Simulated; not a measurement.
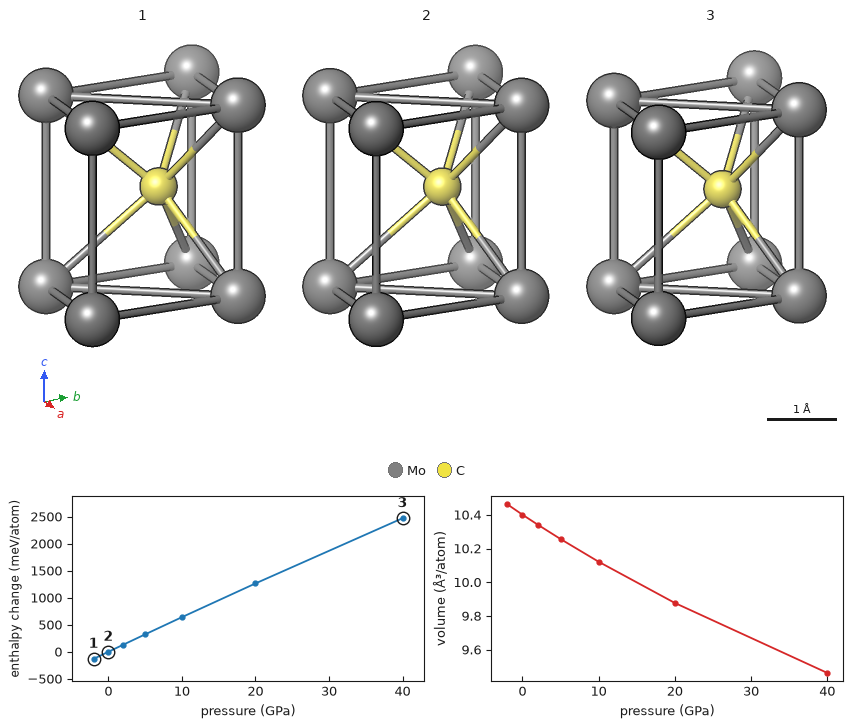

Members of a series of calculations on crystalline MoC (set up in P-6m2), marked on the first curve. The picture is a ball-and-stick view of the cell of the calculation, seen slightly off an axis.

The calculation used DFT PBE, scalar-relativistic, plane waves, PAW. Set-up: plane-wave cutoff 420 eV; k-point mesh 18 × 18 × 14; occupations gaussian; smearing width 0.1 eV; no spin polarisation.

**How does the crystal respond to pressure?**

The structure is relaxed at several pressures. 1 (pressure −2.0 GPa): enthalpy change −130 meV/atom, volume 10.46 Å³ per atom. 2 (pressure 0.0 GPa): enthalpy change 0.0 meV/atom, volume 10.40 Å³ per atom. 3 (pressure 40.0 GPa): enthalpy change 2470 meV/atom, volume 9.46 Å³ per atom. The rest compares 1 with 3. Cell: a = b 2.923 → 2.817 Å (−3.6 %), c 2.828 → 2.753 Å (−2.7 %). Volume −9.6 %. Among the bonded contacts that change: Mo–Mo 2.923 → 2.817 Å, Mo–Mo 2.828 → 2.753 Å, C–Mo 2.202 → 2.131 Å.

Cost: 7 of the runs behind this (inputs of 2 atoms) took 42 to 72 s of wall time each (median 51 s), on one thread (processor not recorded). Of these: PBE cell relaxation, 55 s. The program was a development build.
